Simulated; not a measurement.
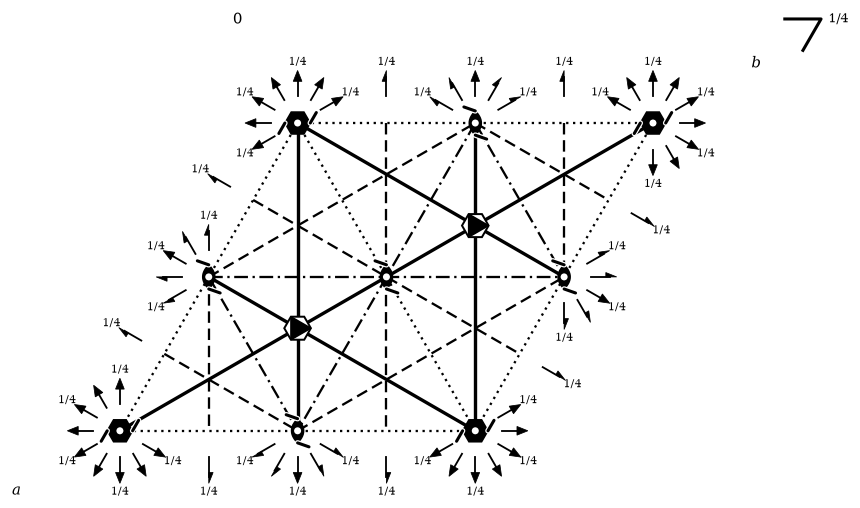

Symmetry elements of a space group, projected down c, computed from the operations of a computed or model structure of composition FeAgO2.

Symbols follow the International Tables: origin at the upper left, the third axis towards the viewer; heavy, dashed, dotted, dash-dotted and dash-dot-dot lines are mirror, in-plane glide, out-of-plane glide, diagonal (n; with arrows d) and double (e) glide planes seen edge on; arrows at the rim are 2 (full head) and 2₁ (half head) axes in the plane; the corner sign is a plane parallel to the page; fractions are heights. Handed screw axes carry their printed symbol instead of tails.

Which space group is it?

No. 194, P6₃/mmc; primitive hexagonal, point group 6/mmm, 24 general positions a cell.

List the elements shown.

−6 axes along c at (1/3, 2/3), (2/3, 1/3); 6₃ axes along c at (0, 0); 2₁ axes along c at (0, 1/2), (1/2, 0), (1/2, 1/2); inversion centres at (0, 0), (0, 1/2), (1/2, 0), (1/2, 1/2); mirror planes holding c and [1 2 0] or [2 1 0] or [−1 1 0]; in-plane glide planes holding c and [1 2 0] or [2 1 0] or [−1 1 0]; c glide planes normal to a*, at x = 0; n glide planes normal to a*, at x = 1/2; c glide planes normal to b*, at y = 0; n glide planes normal to b*, at y = 1/2; c glide planes holding c and [1 1 0]; diagonal glide planes holding c and [1 1 0]; a mirror plane normal to c at height 1/4; 2 axes along [1 1 0] at height 0; 2 axes along [1 2 0] at height 1/4; 2 axes along [2 1 0] at height 1/4; 2 axes along [−1 1 0] at height 1/4; 2 axes along a at height 0; 2 axes along b at height 0; 2₁ axes along [1 1 0] at height 0; 2₁ axes along [1 2 0] at height 1/4; 2₁ axes along [2 1 0] at height 1/4; 2₁ axes along [−1 1 0] at height 1/4; 2₁ axes along a at height 0; 2₁ axes along b at height 0. Heights repeat every half period; positions are (a, b) fractions, modulo 1.

The calculation behind this (8 atoms in its input) needed 7.9 s of wall time on 2 threads (processor not recorded). The program was a development build.
